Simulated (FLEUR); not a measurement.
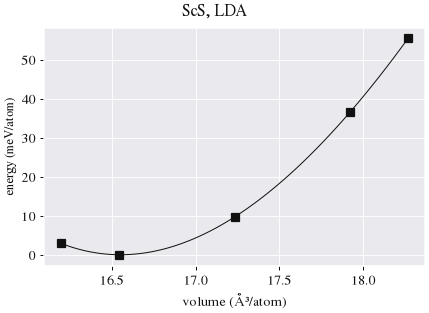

Method: all-electron LAPW DFT, no spin polarisation; energies at scaled volumes of the given cell, shape and fractions fixed, counted from the fit's minimum, third-order Birch-Murnaghan fit (FLEUR MaX-R8.1 (later development tree)). Level: LDA.

- k mesh: 9×9×9
- occupations: Fermi–Dirac
- smearing width: 0.05 eV
- potentials: all electron
- program settings: basis FLAPW, kmax 4.76 1/bohr

Cell as given: a = 3.653 Å, b = 3.653 Å, c = 3.653 Å, α = 60.00°, β = 60.00°, γ = 60.00°; 2 atoms.

**Figure.** Energy against volume for ScS, space group Fm-3m (No. 225).

A third-order Birch–Murnaghan fit gives V0 = 16.55 Å³/atom, B0 = 119 GPa and B′ = 4.3. The energy is 2.89 meV/atom at volume 16.20 Å³/atom and 55.44 meV/atom at 18.27 Å³/atom; the lowest computed point is at volume 16.54 Å³/atom (0.00 meV/atom), and no other minimum shows.
